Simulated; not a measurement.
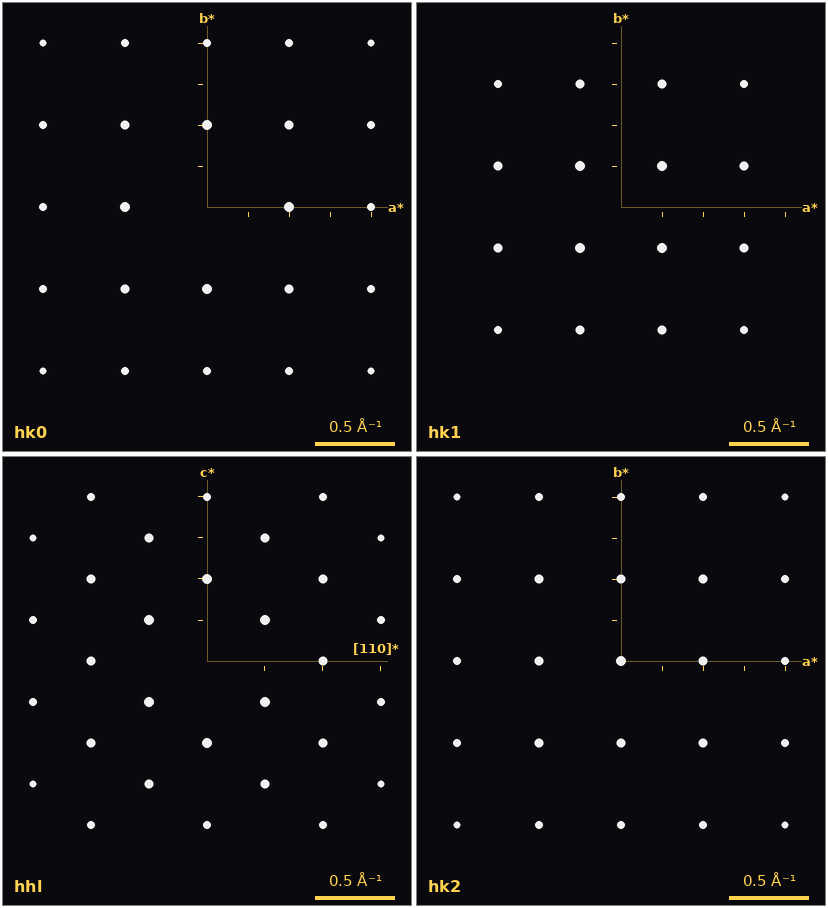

Four undistorted layers of reciprocal space, calculated for a single crystal (X-rays, kinematic |F|², B = 0.5 Å²). Tick marks count the reciprocal lattice steps of the conventional cell along each axis.

### What cell do the layers give?

a* = 0.261, b* = 0.261, c* = 0.261 Å⁻¹; the cell is cubic with a = 3.83 Å.

### List the systematic absences.

Reflections are present only under these conditions. hkl: h + k = 2n, h + l = 2n; hk0: h = 2n, k = 2n; hhl: h + l = 2n; h00: h = 2n. The lattice is face-centred (F).

### Which space groups fit?

The intensities have Laue symmetry m-3m (the hk0 layer shows 4mm, hk1 shows 4mm). With these conditions the candidates are F432 (No. 209), F-43m (No. 216), Fm-3m (No. 225). Diffraction geometry alone does not choose among them; the structure has Fm-3m. The compound is Ir. Structure: the end point of a relaxation with DFT PBEsol, scalar-relativistic, plane waves, PAW.

The PBEsol cell relaxation behind this took 4.9 s of wall time on one thread (processor not recorded). The program was a development build.
